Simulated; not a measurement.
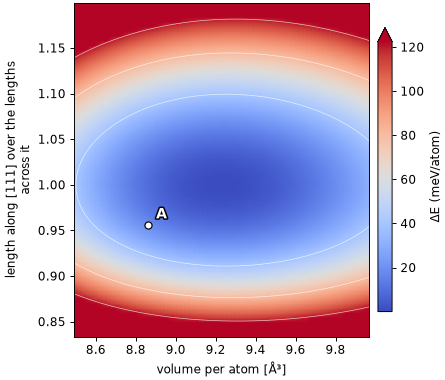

ZnO2 (Pa-3, No. 205; 12 atoms in the cell). 
- The energy is mapped over volume and the cell's shape.
- Coordinates scanned: (1) volume per atom; (2) length along [111] over the lengths across it, relative to the cubic cell.
- Nothing is relaxed (fractional coordinates fixed).
- The scan uses a 9 × 9 grid.
- Points are written as (first, second).
- Energies are in meV/atom, from the lowest grid point.
- The band gap closes in part of the range.
- Computed with DFT LDA, scalar-relativistic, plane waves, PAW. Settings: cutoff 520 eV, k-mesh 6×6×6, gaussian smearing 0.05 eV, no spin polarisation.

The picture shows a smooth colour map with a few white contour lines, one colour for all values above the top of the scale, the point A. Between grid points the surface is interpolated.

> Which way does the force act at A, and how strong is it?

A, at (8.860 Å³, 0.956), is not a stationary point. The computed force is 54 meV/atom for each Å³ towards larger values of volume per atom and 450 meV/atom for each unit towards larger values of the second coordinate.

PAW datasets: the set soft_1.

Timing: a run of the calculation behind this (12 atoms in its input) took 11 min on 4 threads of Intel Xeon Platinum 8259CL (Skylake/Cascade Lake). Launch command: `dft run input.yaml --threads 4 --pin off --max-ram 8192MiB --backend cpu --events-out ev --progress --plain --runs-dir out`. The host was shared with other jobs. The program was a development build.
